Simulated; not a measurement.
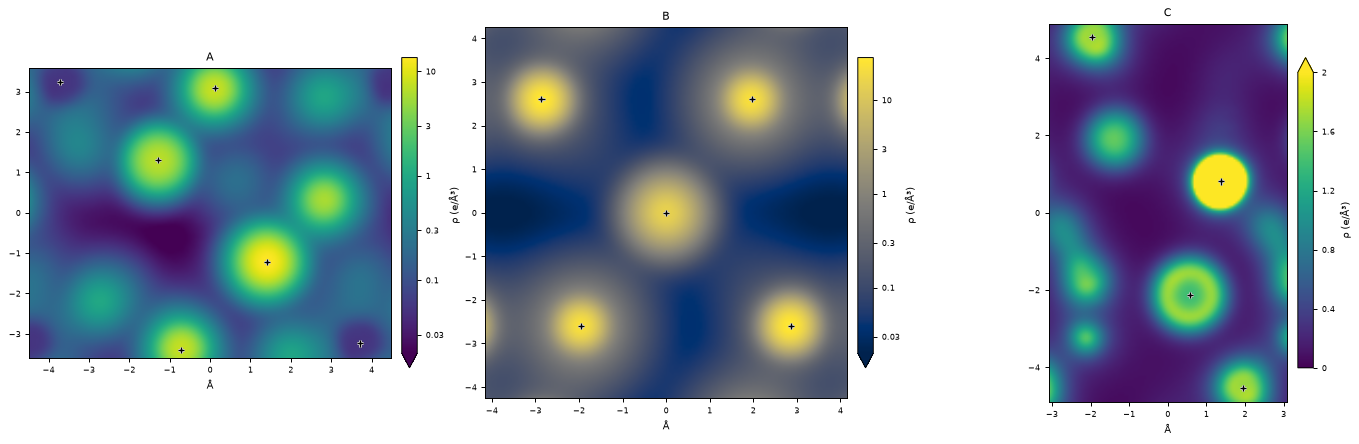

The valence charge density (pseudo) of 3 systems, each on a plane through atoms (crosses mark nuclei in the plane).

Method: DFT PBE, scalar-relativistic, plane waves, PAW.

System 1: CaGdAlO₄ (cell with a defect), the (110) plane of the calculation cell. Spin-polarised.

```xyz
21
Lattice="-3.6911 -3.6911 0.0000 -1.8456 -1.8456 5.9857 -7.3822 3.6911 0.0000" Properties=species:S:1:pos:R:3 pbc="T T T"
Al   -7.3841   -0.0028    0.2840
Al   -3.7396    0.0146    0.0848
Al  -11.0285   -0.0197    0.0845
Ca   -5.5391    1.8421    1.8393
Ca   -5.6164   -1.8588    1.7569
Ca   -9.1519    1.8542    1.7571
Gd   -7.3840   -0.0030    4.4167
Gd   -3.5350   -0.2045    4.1717
Gd   -3.8501   -3.4915    4.1717
O    -5.4460   -1.4569    4.1428
O    -9.3226    1.4530    4.1425
O    -7.3840   -0.0017    2.1261
O    -4.2648   -0.0466    1.8958
O   -10.5020    0.0409    1.8950
O    -3.9643    1.8650    0.2099
O    -5.5376   -3.6937    5.8770
O    -7.1133    1.8209    0.2085
O   -10.8076   -1.6691    5.4067
O    -7.6502   -2.0280    5.4094
O    -1.8473   -0.0021    0.1163
O    -5.5379   -3.6931    2.8984
```

System 2: LaCoC₂, the (011) plane of the conventional cell. Space group Cc; a cell that goes back to a database of computed crystals (as listed there, or changed since), not necessarily the ambient phase; computed without spin polarisation.

```
C Co La
1.0
     5.47247    0.00000    0.01169
     0.00000    5.47355    0.00000
    -1.57936    0.00000    7.26254
C Co La
8 4 4
Direct
  0.32976 0.17851 0.77418
  0.82976 0.67851 0.77418
  0.32976 0.82149 0.27418
  0.82976 0.32149 0.27418
  0.48139 0.07668 0.92580
  0.98139 0.57668 0.92580
  0.48139 0.92332 0.42580
  0.98139 0.42332 0.42580
  0.05719 0.42738 0.69489
  0.55719 0.92738 0.69489
  0.05719 0.57262 0.19489
  0.55719 0.07262 0.19489
  0.49866 0.42563 0.50213
  0.99866 0.92563 0.50213
  0.49866 0.57437 0.00213
  0.99866 0.07437 0.00213
```

System 3: EuMn₂Sb₂, the (110) plane of the conventional cell. Space group P-3m1; no Hubbard U on the f states and no spin–orbit coupling; spin-polarised.

```
CELL_PARAMETERS angstrom
4.51436 0.00000 0.00000
-2.25718 3.90955 0.00000
0.00000 0.00000 7.59695
ATOMIC_POSITIONS crystal
Eu 0.00000 0.00000 0.00000
Mn 0.33333 0.66667 0.62330
Mn 0.66667 0.33333 0.37670
Sb 0.33333 0.66667 0.25856
Sb 0.66667 0.33333 0.74144
```

Q: Which map belongs to which system?

A: Panel A is system 1, CaGdAlO₄: the plane holds Al, Ca, Gd and O. Panel B is system 3, EuMn₂Sb₂: the plane holds Eu, Mn and Sb. Eu–Sb (3.26 Å): ρ at the midpoint is about 0.17 e/Å³. Panel C is system 2, LaCoC₂: the plane holds C, Co and La.

Wall times: PBE cell relaxation (2 runs, 5 to 8 atoms), 36 to 44 s each; PBE relaxation (21 atoms), 61 s. They ran on 8 threads of Arm Neoverse V1 or Arm Neoverse V2. Launch command: `dft run input.yaml --threads 8 --pin off --max-ram 14336MiB --backend cpu --events-out ev --progress --plain --runs-dir out`. The times give a sense of scale, and aren't a controlled comparison. The hosts were shared with other jobs. The program was a development build.
